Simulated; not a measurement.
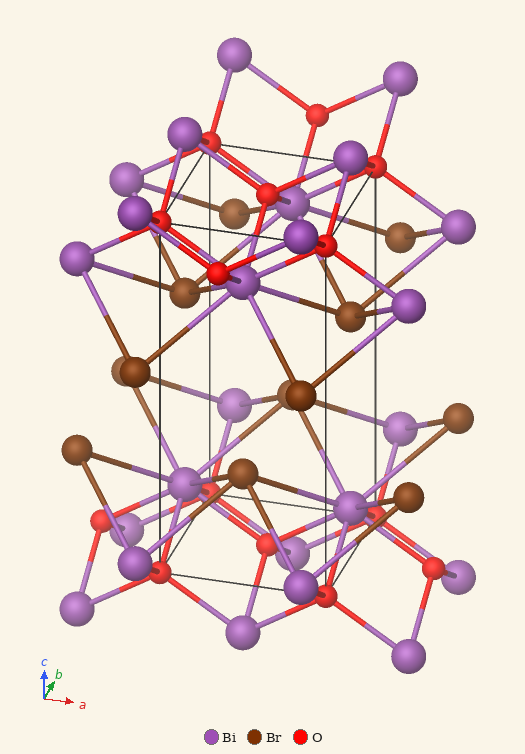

Ball-and-stick representation of a periodic structure, projected from a general direction. Lines trace the edges of the conventional unit cell. Periodic images bonded to atoms of the box are shown as well.

BiBrO, space group P4/nmm (No. 129), a = 3.93 Å, b = 3.93 Å, c = 9.04 Å, α = 90.00°, β = 90.00°, γ = 90.00°.

Electronic-structure method: DFT r2SCAN, scalar-relativistic, plane waves, PAW. Parameters: a kinetic-energy cutoff of 500 eV, a 6×6×4 sampling of the Brillouin zone, Gaussian smearing of 0.02 eV, no spin polarisation.

### What is the band gap, if any?

A semiconductor at this level, with a gap of 2.73 eV.

### How far is the cell from zero pressure?

The computed pressure is -0.5 GPa (stretched: it would shrink).

It goes back to a structure as deposited in the Crystallography Open Database. Earlier steps of the study, as a rule a relaxation of our own, may have changed the cell and positions, so they can lie some per cent off the listed ones. It was run through an electronic-structure code as a DFT input.

Time and hardware: the run behind this (6 atoms in its input, 3 SCF iterations) took 60 s of wall time on one thread of Arm Neoverse V2, with a peak memory of 0.71 GiB. The host was shared with other jobs. The program was a development build.
